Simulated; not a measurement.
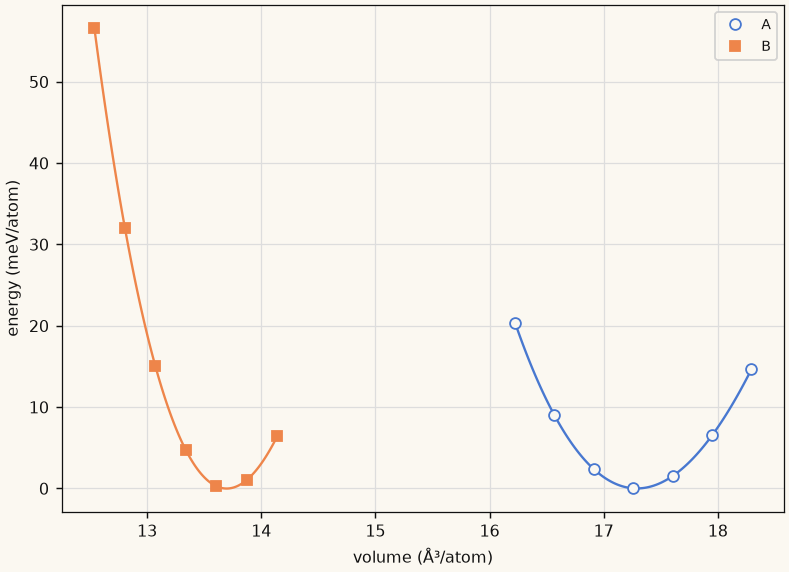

The figure compares two calculations of the energy against volume, each curve from its own zero. The first is for CuPd, space group Pm-3m (No. 221).

The cell holds 2 atoms.

How it was computed, with an electronic-structure code: all-electron LAPW DFT, no spin polarisation; energies at scaled volumes of the given cell, shape and fractions fixed, counted from the fit's minimum, third-order Birch-Murnaghan fit. Level: PBE.

k mesh 9×9×9; occupations Fermi–Dirac; smearing width 0.05 eV; potentials all electron LAPW, scalar relativistic; program settings basis error eV/atom 0.0005.

In the second, Pd is replaced by Sc on all its sites, which gives ScCu in the same structure. The second calculation uses k mesh 8×8×8.

**Which of A and B is the second calculation, and what did the change do?**

A. The equilibrium volume rises from 13.70 to 17.29 Å³/atom (+26 %) and the bulk modulus falls from 154 to 89 GPa (−42 %).

V0 and the bulk modulus come from third-order Birch–Murnaghan fits.

Timing: of two timed runs behind this (PBE equation of state; inputs of 2 atoms), the shorter took 48 s of wall time and the longer 77 s, on one thread of Intel Xeon 6975P-C (Granite Rapids) or Intel Xeon Platinum 8259CL (Skylake/Cascade Lake). The hosts were shared, and the program was a development build.
